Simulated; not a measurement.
TaRu: several calculations on one system

### Relaxation

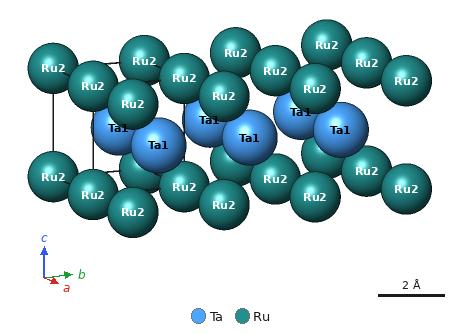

Starting structure of solid TaRu (set up in P4/mmm). A spheres-only model of the cell of the calculation, repeated 2 × 3 × 1 with one cell outlined, seen slightly off an axis.

These are results of DFT PBE, scalar-relativistic, plane waves, PAW, not measurements.

Input file:
```yaml
crystal:
  lattice:
    - [3.053, 0.0, 0.0]
    - [0.0, 3.053, 0.0]
    - [0.0, 0.0, 3.389]
  atoms:
    - { symbol: Ta, position: [0.5, 0.5, 0.5] }
    - { symbol: Ru, position: [0.0, 0.0, 0.0] }
basis:
  ecutwfc: 420
kpoints:
  mp_grid: { grid: [14, 14, 12] }
hamiltonian:
  xc: pbe
scf:
  occupations: { method: gaussian, width: 0.1 }
output:
  forces: true
  stress: true
  eigenvalues: true
  write_density: true
  write_potential: true
  elf: true
  volumetric_format: npy
relax:
  adjacent_minimum: "off"
  f_tol: 0.005
  max_steps: 80
  cell: { stress_tol: 0.05 }
```

Run as
```bash
dft run input.yaml --threads 1 --pin off --max-ram 2560MiB --backend cpu --events-out ev --progress --plain --runs-dir out
```

Predict the outcome.

Answer. The atoms keep their places relative to the cell (all moves are under 0.005 Å). The drawn cell changes as follows: a = b 3.053 → 3.056 Å (+0.1 %), c 3.389 → 3.423 Å (+1.0 %); the volume changes by +1.2 %. Some distances before and after: Ta1–Ta1 3.389 → 3.423 Å, Ta1–Ru2 2.744 → 2.757 Å. The space group stays P4/mmm (No. 123). After 3 accepted moves (5 points after the start) the energy has fallen by 2.3 meV per atom. All forces vanish by symmetry, so only the cell relaxes. The pressure goes from 3.12 to 0.00 GPa. The line search rejected the trial step at point 1 of the run, counted from 0. The SCF was repeated once at an unchanged geometry on a basis and grid sized afresh for the cell, which shifted the energy by 0.1 meV per atom at most. Cost: 55 s on 1 thread of Intel(R) Xeon(R) Processor @ 2.70GHz (shared host), peak memory 0.46 GiB.

History of the run:

```
step  E − E(0), meV/atom  pressure, GPa  volume, Å³/atom                      note
   0                0.00           3.12           15.794                          
   1                6.37          -6.02           16.395                  rejected
   2               -2.14           0.06           15.982                          
   3               -2.19          -0.29           16.004                          
   4               -2.24           0.00           15.986                          
   5               -2.32           0.00           15.986  same geometry, new basis
```

After the run, drawn alike:

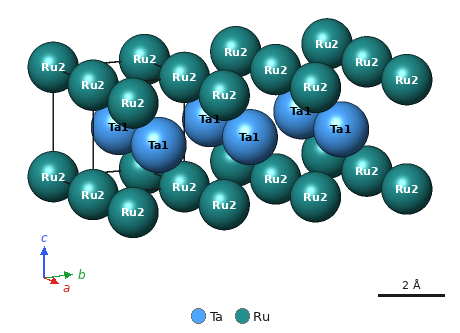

### Relaxation

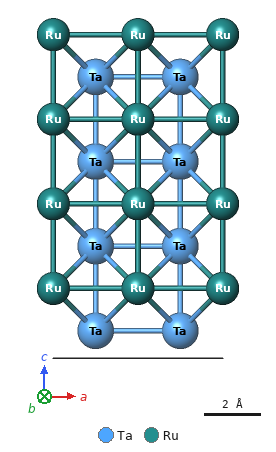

A slab of composition TaRu (cut from the P4/mmm phase), before the relaxation. The picture is a ball-and-stick view of the 2 × 1 repeat of the cell, outlined in the plane, without the vacuum, seen along the b axis.

Case: (1 0 0) slab, atoms relaxed. The slab is the (1 0 0) face of TaRu.

These are results of DFT PBE, scalar-relativistic, plane waves, PAW, not measurements.

Input file:
```yaml
crystal:
  lattice:
    - [3.0563393506, 0.0, 0.0]
    - [0.0, 3.4225962735, 0.0]
    - [0.0, 0.0, 25.6971877269]
  atoms:
    - { symbol: Ta, position: [0.5, 0.5, 0.2918607312] }
    - { symbol: Ru, position: [0.0, 0.0, 0.3513290937] }
    - { symbol: Ta, position: [0.5, 0.5, 0.4107974562] }
    - { symbol: Ru, position: [0.0, 0.0, 0.4702658187] }
    - { symbol: Ta, position: [0.5, 0.5, 0.5297341813] }
    - { symbol: Ru, position: [0.0, 0.0, 0.5892025438] }
    - { symbol: Ta, position: [0.5, 0.5, 0.6486709063] }
    - { symbol: Ru, position: [0.0, 0.0, 0.7081392688] }
basis:
  ecutwfc: 420
kpoints:
  mp_grid: { grid: [11, 10, 1] }
hamiltonian:
  xc: pbe
scf:
  occupations: { method: gaussian, width: 0.1 }
output:
  forces: true
  eigenvalues: true
relax:
  adjacent_minimum: "off"
  f_tol: 0.02
  max_steps: 60
efield:
  axis: 3
  dipole_correction: true
  ramp_width: 0.04
```

Command:
```bash
dft run input.yaml --threads 1 --pin off --max-ram 2560MiB --backend cpu --events-out ev --progress --plain --runs-dir out
```

> What does the optimiser find from here?

The energy falls by 0.577 eV per cell of the calculation in 5 geometry steps. Largest force component: 2.7 eV/Å at the start, 0.0034 eV/Å at the end. The largest move relative to the layer's centre is that of Ru8, 0.21 Å along the normal (−c). By element the largest moves are Ru 0.21 Å, Ta 0.15 Å. The lattice vectors keep their values. Near-neighbour distances that change, for instance: Ru6–Ru8 3.056 → 2.867 Å, Ta7–Ru8 2.757 → 2.589 Å, Ta1–Ta3 3.056 → 2.899 Å, Ta5–Ta7 3.056 → 3.171 Å.

History of the run:

| step | E − E(0), meV/atom | largest force component, eV/Å |
| --- | --- | --- |
| 0 | 0.00 | 2.7163 |
| 1 | -67.42 | 0.5525 |
| 2 | -70.49 | 0.2074 |
| 3 | -71.20 | 0.3408 |
| 4 | -72.05 | 0.0412 |
| 5 | -72.09 | 0.0034 |

After the run, drawn alike:

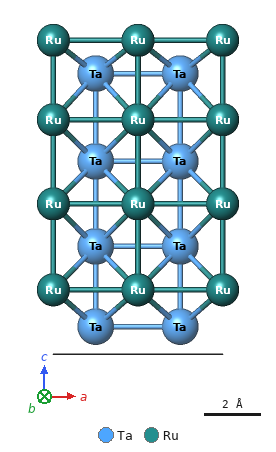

### A change

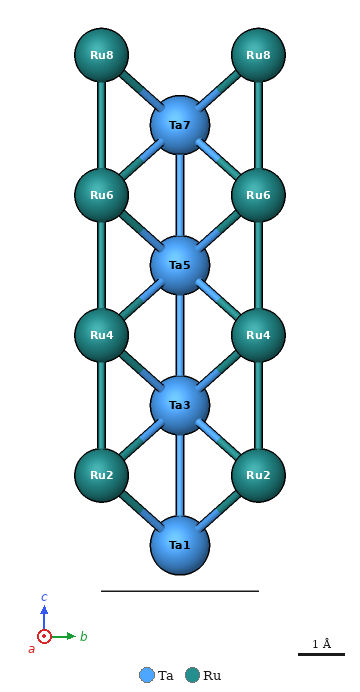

The starting point is a (1 0 0) slab of TaRu as cut from the relaxed bulk. Style: ball-and-stick. Shown: the 3 × 1 repeat of the cell, outlined in the plane, without the vacuum, along the a axis.

All numbers below come from DFT PBE, scalar-relativistic, plane waves, PAW. Settings: plane-wave cutoff 420 eV; occupations gaussian; smearing width 0.1 eV; no spin polarisation. The k-mesh is chosen for each cell (11×10×11, 11×10×1).

The variant: The atoms of the slab are relaxed at the bulk's in-plane cell.

The input:

The input is the one shown above.

What is the effect?

Answer. The surface energy (mean of the two faces) falls from 3.10 to 2.65 J/m². The top spacing, between the Ru and Ta planes, goes from 1.53 to 1.20 Å (−21.5 %), the bottom one (Ta to Ru) from 1.53 to 1.33 Å (−13.0 %). The work function of the top face goes from 4.00 to 4.07 eV. The lattice vectors keep their values. The atom that moves furthest relative to the layer's centre is Ru8 (0.21 Å along the normal (−c)). Largest moves by element: Ru 0.21 Å, Ta 0.15 Å. Some distances before and after: Ru–Ru 3.056 → 2.867 to 3.104 Å, Ru–Ta 2.757 → 2.589 to 2.836 Å, Ta–Ta 3.056 → 2.899 to 3.171 Å.

The changed structure in the same view:

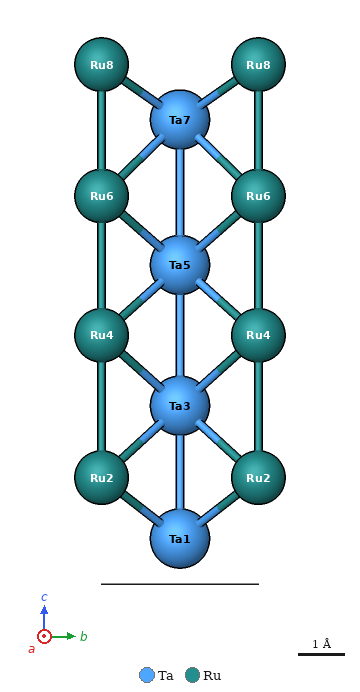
